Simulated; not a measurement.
# ScAlN₂: what the fields show

Input file:

```
crystal:
  lattice:
    - [-2.1967422769, 2.1967422769, 4.1966492994]
    - [2.1967422769, -2.1967422769, 4.1966492994]
    - [2.1967422769, 2.1967422769, -4.1966492994]
  atoms:
    - { symbol: Sc, position: [0.75, 0.25, 0.5] }
    - { symbol: Sc, position: [0.0, 0.0, 0.0] }
    - { symbol: Al, position: [0.25, 0.75, 0.5] }
    - { symbol: Al, position: [0.5, 0.5, 0.0] }
    - { symbol: "N", position: [0.4878718694, 0.9878718694, 0.5] }
    - { symbol: "N", position: [0.2621281306, 0.2621281306, 0.0] }
    - { symbol: "N", position: [0.0121281306, 0.5121281306, 0.5] }
    - { symbol: "N", position: [0.7378718694, 0.7378718694, 0.0] }
basis:
  ecutwfc: 420
kpoints:
  mp_grid: { grid: [8, 8, 8] }
hamiltonian:
  xc: pbe
scf:
  occupations: { method: gaussian, width: 0.05 }
output:
  forces: true
  stress: true
  eigenvalues: true
  write_density: true
  write_potential: true
  elf: true
  volumetric_format: npy
```

Run with:

```sh
dft run input.yaml --threads 2 --pin off --max-ram 5120MiB --backend cpu --events-out ev --progress --plain --runs-dir out
```

Below, planes, directions and counts refer to the conventional cell (a = 4.39 Å, b = 4.39 Å, c = 8.39 Å, α = 90.00°, β = 90.00°, γ = 90.00°).

Space group I4₁/amd; a cell that goes back to a database of computed crystals (as listed there, or changed since), not necessarily the ambient phase.

The calculation used DFT PBE, scalar-relativistic, plane waves, PAW.

The density is the valence pseudo-density of a PAW calculation; it isn't the true density close to the nuclei.

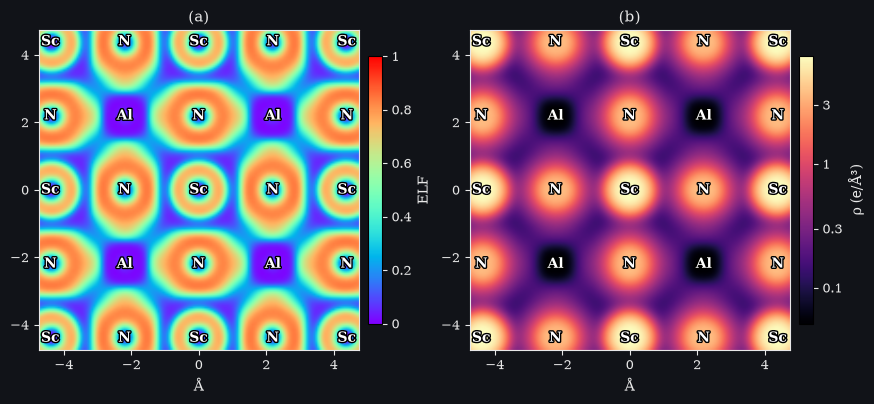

Figure 1. (a) ELF; (b) valence pseudo-density on the (001) plane of the conventional cell.

### What does the map show?

The section cuts through Sc, Al and N sites. Sc–N (2.20 Å): ρ at the midpoint is about 0.46 e/Å³; the ELF peaks at about 0.85 in the valence shell of N, 0.7 Å from its nucleus, and is about 0.20 at the midpoint (no localised pair shows between them). Al–N (2.20 Å): ρ at the midpoint is about 0.38 e/Å³; the ELF peaks at about 0.80 in the valence shell of N, 0.7 Å from its nucleus, and is about 0.70 at the midpoint. Between the atoms the lowest density in this plane is 0.15 e/Å³. The features right at Sc lie inside the PAW spheres, where the map follows smoothed inner orbitals and isn't to be read closely.

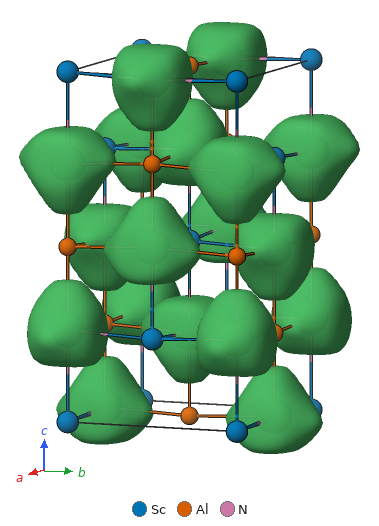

Figure 2. Isosurface of the electron localisation function at 0.65 (green), seen slightly off an axis. Only the valence region is drawn (cores and ρ < 0.01 e/Å³ removed). Sticks mark near contacts.

### Where are the electrons localised?

At this value the surface marks out eight regions on N in which the atom's valence shell and bonds are merged, counted in one cell of 16 atoms. Regions shared between cells count once.


Al–N (2.00 Å): the ELF peaks at about 0.85 in the valence shell of N, 0.8 Å from its nucleus, and is about 0.85 at the midpoint.

### Does the calculation give a band gap?

It is gapped, with a Kohn–Sham gap of 0.98 eV on the k-point mesh, an upper bound to the gap of this method.

Timing: the PBE single point behind this (8 atoms in its input) took 5.8 s (wall time) on 2 threads of Arm Neoverse V2, with a peak memory of 0.43 GiB. The host was shared, so the time is rough. The program was a development build.
